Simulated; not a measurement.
System: NaVS₂, space group R3m (No. 160).

Starting cell:
```xyz
4
Lattice="1.7500 1.0104 6.4992 -1.7500 1.0104 6.4992 0.0000 -2.0208 6.4992" Properties=species:S:1:pos:R:3 pbc="T T T"
Na    0.0000    0.0000   16.2598
V     0.0000    0.0000    0.0431
S     0.0000    0.0000   11.6741
S     0.0000    0.0000    7.8985
```

Method: plane-wave density functional theory, PAW datasets, Gaussian smearing 0.05 eV: equation of state, the given zero-pressure cell scaled in volume with shape and atoms relaxed (as far as symmetry leaves them free). Level: BLYP with D3(BJ), collinear spin. The state reached is ferromagnetic.

```json
{"setting": "exact exchange fraction", "value": "0"}
{"setting": "fraction rule", "value": "fixed"}
{"setting": "exchange screening", "value": "0 1/Å"}
{"setting": "wave cutoff", "value": "420 eV"}
{"setting": "k mesh", "value": "8×8×8"}
```

V(given) is 17.24 Å³/atom.

Predict the energy above the given cell and pressure against V/V(given). The V/V(given) takes the values 0.96, 0.98, 1.00, 1.02, 1.04.

The energy above the given cell is 6.12 meV/atom at V/V(given) 0.96 and 5.88 meV/atom at 1.04; the lowest computed point is at V/V(given) 1.00 (0.00 meV/atom), and no other minimum shows among the points. The pressure falls from 3.05 GPa at V/V(given) 0.96 to −2.56 GPa at 1.04, and changes sign near 1.00. The bulk modulus is 69.8 GPa. The bulk modulus pressure slope is 4.51. The gap on the k mesh is 0 eV.

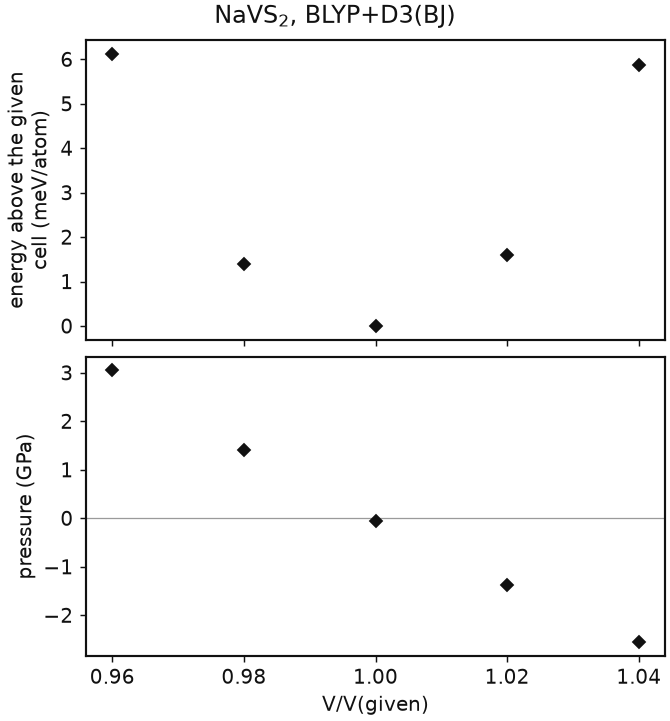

Timing: 5 of the runs behind this (inputs of 4 atoms) needed 24 to 29 s of wall time each (median 27 s), on 4 threads of Arm Neoverse V1. Launch command: `dft run input.yaml --threads 4 --pin off --max-ram 8192MiB --backend cpu --events-out ev --progress --plain --runs-dir out`. The hosts were shared with other jobs. The program was a development build.
